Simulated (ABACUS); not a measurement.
# Band-structure run of AgBr (part 1 of 2)

The run: band-structure run of AgBr (2 atoms in the cell). Method and program: Kohn-Sham DFT of a periodic cell, PBE, spin-orbit coupling, PseudoDojo NC FR 0.4 PBE standard, no spin polarisation (ABACUS 3.10.1).

The structure derives from an entry of the Crystallography Open Database. It belongs to a series of runs on one base structure; here: bands on the converged density.

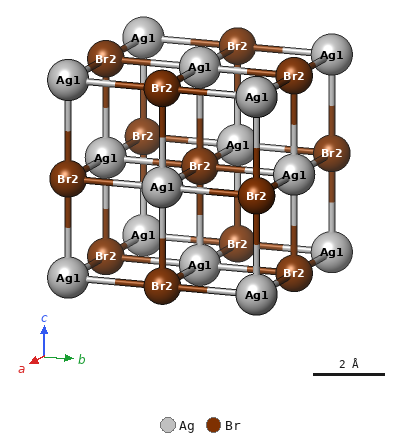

*The structure as given in the input (ball-and-stick view of the cell 4 times as large as that of the calculation, set on its symmetry axes, seen slightly off an axis; atoms are numbered from 1 in the order of the input).*

Near neighbours in the crystal (not all of them lie inside the picture): Ag has 6 Br at 2.87 Å; Br has 6 Ag at 2.87 Å.

**Input**
```
INPUT_PARAMETERS
suffix              AgBr
calculation         nscf
basis_type          lcao
pseudo_dir          ./
orbital_dir         ./
symmetry            -1
dft_functional      pbe
ecutwfc             100.0
pseudo_rcut         10
nspin               4
nbands              46
ks_solver           genelpa
smearing_method     fd
smearing_sigma      0.00367493
scf_thr             1e-07
scf_nmax            100
mixing_type         broyden
mixing_beta         0.4
noncolin            0
lspinorb            1
init_chg            file
out_band            1
```

**File STRU**
```
ATOMIC_SPECIES
Ag 107.8682 Ag.upf
Br 79.9040 Br.upf

NUMERICAL_ORBITAL
Ag_confined-atom_7au_3s2p2d1f.orb
Br_confined-atom_7au_2s2p1d.orb

LATTICE_CONSTANT
1.8897261246

LATTICE_VECTORS
-2.8701500000 0.0000000000 2.8701500000
0.0000000000 2.8701500000 2.8701500000
-2.8701500000 2.8701500000 0.0000000000

ATOMIC_POSITIONS
Direct

Ag
0.0
1
0.0000000000 0.0000000000 0.0000000000 1 1 1

Br
0.0
1
0.5000000000 0.5000000000 0.5000000000 1 1 1
```

**File KPT**
```
K_POINTS
12
Line
0.00000000 0.00000000 0.00000000 10 // G
0.50000000 0.00000000 0.50000000 10 // X
0.50000000 0.25000000 0.75000000 10 // W
0.37500000 0.37500000 0.75000000 10 // K
0.00000000 0.00000000 0.00000000 10 // G
0.50000000 0.50000000 0.50000000 10 // L
0.62500000 0.25000000 0.62500000 10 // U
0.50000000 0.25000000 0.75000000 10 // W
0.50000000 0.50000000 0.50000000 10 // L
0.37500000 0.37500000 0.75000000 1 // K
0.62500000 0.25000000 0.62500000 10 // U
0.50000000 0.00000000 0.50000000 1 // X
```

Command:
```bash
OMP_NUM_THREADS=1 mpirun -np 4 abacus > log
```

**Output**
```
ABACUS v3.10.1

               Atomic-orbital Based Ab-initio Computation at UStc

 ------------------------------------------------------------------------------------

 READING GENERAL INFORMATION
                           global_out_dir = OUT.AgBr/
                           global_in_card = INPUT
                               pseudo_dir = ./
                              orbital_dir = ./
                                    DSIZE = 4
                                    GSIZE = 1

 READING UNITCELL INFORMATION
                                    ntype = 2
                  lattice constant (Bohr) = 1.88973
              lattice constant (Angstrom) = 1

 READING ATOM TYPE 1
                               atom label = Ag
                      L=0, number of zeta = 3
                      L=1, number of zeta = 2
                      L=2, number of zeta = 2
                      L=3, number of zeta = 1
             number of atom for this type = 1
               magnetization of element 1 = [ 0, 0, 0 ]

 READING ATOM TYPE 2
                               atom label = Br
                      L=0, number of zeta = 2
                      L=1, number of zeta = 2
                      L=2, number of zeta = 1
             number of atom for this type = 1
               magnetization of element 2 = [ 0, 0, 0 ]

                        TOTAL ATOM NUMBER = 2
DIRECT COORDINATES
    atom                   x                   y                   z     mag                  vx                  vy                  vz
taud_Ag1            0.0000000000        0.0000000000        0.0000000000  0.0000        0.0000000000        0.0000000000        0.0000000000
taud_Br1            0.5000000000        0.5000000000        0.5000000000  0.0000        0.0000000000        0.0000000000        0.0000000000

                          Volume (Bohr^3) = 319.11
                             Volume (A^3) = 47.2872

 Lattice vectors: (Cartesian coordinate: in unit of a_0)
             -2.87015                  +0            +2.87015
                   +0            +2.87015            +2.87015
             -2.87015            +2.87015                  +0
 Reciprocal vectors: (Cartesian coordinate: in unit of 2 pi/a_0)
            -0.174207           -0.174207           +0.174207
            +0.174207           +0.174207           +0.174207
            -0.174207           +0.174207           -0.174207
 The esolver type has been set to : ksdft_lcao

                PAO radial cut off (Bohr) = 10

 Read in pseudopotential file is Ag.upf
                     pseudopotential type = NC
          exchange-correlation functional = PBE
                 nonlocal core correction = 1
                        valence electrons = 19
                                     lmax = 2
                           number of zeta = 6
                     number of projectors = 10
                           L of projector = 0
                           L of projector = 0
                           L of projector = 1
                           L of projector = 1
                           L of projector = 1
                           L of projector = 1
                           L of projector = 2
                           L of projector = 2
                           L of projector = 2
                           L of projector = 2
                PAO radial cut off (Bohr) = 10

 Read in pseudopotential file is Br.upf
                     pseudopotential type = NC
          exchange-correlation functional = PBE
                 nonlocal core correction = 1
                        valence electrons = 7
                                     lmax = 2
                           number of zeta = 3
                     number of projectors = 10
                           L of projector = 0
                           L of projector = 0
                           L of projector = 1
                           L of projector = 1
                           L of projector = 1
                           L of projector = 1
                           L of projector = 2
                           L of projector = 2
                           L of projector = 2
                           L of projector = 2
     initial pseudo atomic orbital number = 28

 SETUP THE ELECTRONS NUMBER
            electron number of element Ag = 19
      total electron number of element Ag = 19
            electron number of element Br = 7
      total electron number of element Br = 7
            AUTOSET number of electrons:  = 26
                           occupied bands = 26
                                   NLOCAL = 78
                                   NBANDS = 46
                                   NBANDS = 46
                                   NLOCAL = 78

%%%%%%%%%%%%%%%%%%%%%%%%%%%%%%%%%%%%%%%%%%%%%%%%%%%%%%%%%%%%%%%%%%%%%%%%%%%%%%%%%%%%%%%%%%%%%%%%%%%%%%%%%%
 Warning: the number of valence electrons in pseudopotential > 11 for Ag: [Kr] 4d10 5s1
 Pseudopotentials with additional electrons can yield (more) accurate outcomes, but may be less efficient.
 If you're confident that your chosen pseudopotential is appropriate, you can safely ignore this warning.
%%%%%%%%%%%%%%%%%%%%%%%%%%%%%%%%%%%%%%%%%%%%%%%%%%%%%%%%%%%%%%%%%%%%%%%%%%%%%%%%%%%%%%%%%%%%%%%%%%%%%%%%%%

 SETUP THE PLANE WAVE BASIS
 energy cutoff for charge/potential (unit:Ry) = 400
            fft grid for charge/potential = [ 50, 50, 50 ]
                        fft grid division = [ 5, 5, 5 ]
        big fft grid for charge/potential = [ 10, 10, 10 ]
                                     nbxx = 300
                                     nrxx = 37500

 SETUP PLANE WAVES FOR CHARGE/POTENTIAL
                    number of plane waves = 43215
                         number of sticks = 1627

 PARALLEL PW FOR CHARGE/POTENTIAL
     PROC   COLUMNS(POT)             PW
        1            407          10805
        2            407          10805
        3            407          10803
        4            406          10802
 --------------- sum -------------------
        4           1627          43215
                            number of |g| = 397
                                  max |g| = 36.1749
                                  min |g| = 0.242784

----------- Double Check Mixing Parameters Begin ------------
mixing_type: broyden
mixing_beta: 0.4
mixing_gg0: 1
mixing_gg0_min: 0.1
mixing_beta_mag: 1.6
mixing_gg0_mag: 0
mixing_ndim: 8
----------- Double Check Mixing Parameters End ------------

 SETUP K-POINTS
                                    nspin = 4
                                   nkstot = 102
K-POINTS DIRECT COORDINATES
 KPOINTS    DIRECT_X    DIRECT_Y    DIRECT_Z  WEIGHT
       1  0.00000000  0.00000000  0.00000000  1.0000
       2  0.05000000  0.00000000  0.05000000  1.0000
       3  0.10000000  0.00000000  0.10000000  1.0000
       4  0.15000000  0.00000000  0.15000000  1.0000
       5  0.20000000  0.00000000  0.20000000  1.0000
       6  0.25000000  0.00000000  0.25000000  1.0000
       7  0.30000000  0.00000000  0.30000000  1.0000
       8  0.35000000  0.00000000  0.35000000  1.0000
       9  0.40000000  0.00000000  0.40000000  1.0000
      10  0.45000000  0.00000000  0.45000000  1.0000
      11  0.50000000  0.00000000  0.50000000  1.0000
      12  0.50000000  0.02500000  0.52500000  1.0000
      13  0.50000000  0.05000000  0.55000000  1.0000
      14  0.50000000  0.07500000  0.57500000  1.0000
      15  0.50000000  0.10000000  0.60000000  1.0000
      16  0.50000000  0.12500000  0.62500000  1.0000
      17  0.50000000  0.15000000  0.65000000  1.0000
      18  0.50000000  0.17500000  0.67500000  1.0000
      19  0.50000000  0.20000000  0.70000000  1.0000
      20  0.50000000  0.22500000  0.72500000  1.0000
      21  0.50000000  0.25000000  0.75000000  1.0000
      22  0.48750000  0.26250000  0.75000000  1.0000
      23  0.47500000  0.27500000  0.75000000  1.0000
      24  0.46250000  0.28750000  0.75000000  1.0000
      25  0.45000000  0.30000000  0.75000000  1.0000
      26  0.43750000  0.31250000  0.75000000  1.0000
      27  0.42500000  0.32500000  0.75000000  1.0000
      28  0.41250000  0.33750000  0.75000000  1.0000
      29  0.40000000  0.35000000  0.75000000  1.0000
      30  0.38750000  0.36250000  0.75000000  1.0000
[... 72 further k points ...]

           k-point number in this process = 102
       minimum distributed K point number = 102

[... K-POINTS CARTESIAN COORDINATES: 102 rows ...]

[... K-POINTS DIRECT COORDINATES: 102 rows ...]

 SETUP PLANE WAVES FOR WAVE FUNCTIONS
     energy cutoff for wavefunc (unit:Ry) = 100
              fft grid for wave functions = [ 50, 50, 50 ]
                    number of plane waves = 6423
                         number of sticks = 451

 PARALLEL PW FOR WAVE FUNCTIONS
     PROC   COLUMNS(POT)             PW
        1            113           1607
        2            113           1606
        3            113           1606
        4            112           1604
 --------------- sum -------------------
        4            451           6423

 SET NONLOCAL PSEUDOPOTENTIAL PROJECTORS
 SET NONLOCAL PSEUDOPOTENTIAL PROJECTORS
 max number of nonlocal projetors among all species is 10

 -------------------------------------------
 NONSELF-CONSISTENT
 -------------------------------------------

 SETUP SEARCHING RADIUS FOR PROGRAM TO SEARCH ADJACENT ATOMS
                  longest orb rcut (Bohr) = 7
   longest nonlocal projector rcut (Bohr) = 1.94
                     search radius (Bohr) = 17.9
              searching radius is (Bohr)) = 17.9
         searching radius unit is (Bohr)) = 1.89
                         PeriodicBoundary = 1
                        Radius(unit:lat0) = 9.46
                                   glayer = [ 4, 4, 4 ]
                             glayer_minus = [ 3, 3, 3 ]

Find the coordinate range of the input atom(unit:lat0).
                                  min_tau = [ -20.1, -17.2, -17.2 ]
                                  max_tau = [ 17.2, 20.1, 20.1 ]
                                BoxNumber = [ 7, 7, 7 ]

 SETUP EXTENDED REAL SPACE GRID FOR GRID INTEGRATION
                          real space grid = [ 50, 50, 50 ]
                 big cell numbers in grid = [ 10, 10, 10 ]
             meshcell numbers in big cell = [ 5, 5, 5 ]
                        extended fft grid = [ 12, 12, 12 ]
                dimension of extened grid = [ 35, 35, 35 ]
                            UnitCellTotal = 125
              Atom number in sub-FFT-grid = 2
    Local orbitals number in sub-FFT-grid = 78
                                ParaV.nnr = 75624
                                 init_chg = file
 try to read charge from file
 Read in the charge density: OUT.AgBr//AgBr-CHARGE-DENSITY.restart

 LCAO ALGORITHM --------------- ION=   1  ELEC=   1--------------------------------
[... levels at 102 k points of this process ...]

total magnetism (Bohr mag/cell)	-4.43062e-14	2.99247e-14	2.15386e-14
       absolute magnetism (Bohr mag/cell) = 3.83142e-13

 Density error is 0.00000000000
----------------------------------------------------------
     Energy           Rydberg                 eV
----------------------------------------------------------
 E_KohnSham     -341.5150048250      -4646.5500181176
 E_KS(sigma->0) -341.5150024629      -4646.5499859801
 E_Harris       -341.5150048250      -4646.5500181176
 E_band         -26.5097479893       -360.6836251990
 E_one_elec     -189.1314363537      -2573.2652053353
 E_Hartree      104.3885752101       1420.2794289587
 E_xc           -56.7589173031       -772.2446876324
 E_Ewald        -200.0132216542      -2721.3194898336
 E_entropy(-TS) -0.0000047241        -0.0000642751
 E_descf        0.0000000000         0.0000000000
 E_exx          0.0000000000         0.0000000000
 E_Fermi        0.6402752055         8.7113910823
----------------------------------------------------------

 charge density convergence is achieved
 final etot is -4646.5500181 eV
 EFERMI = 8.7113910823 eV
```
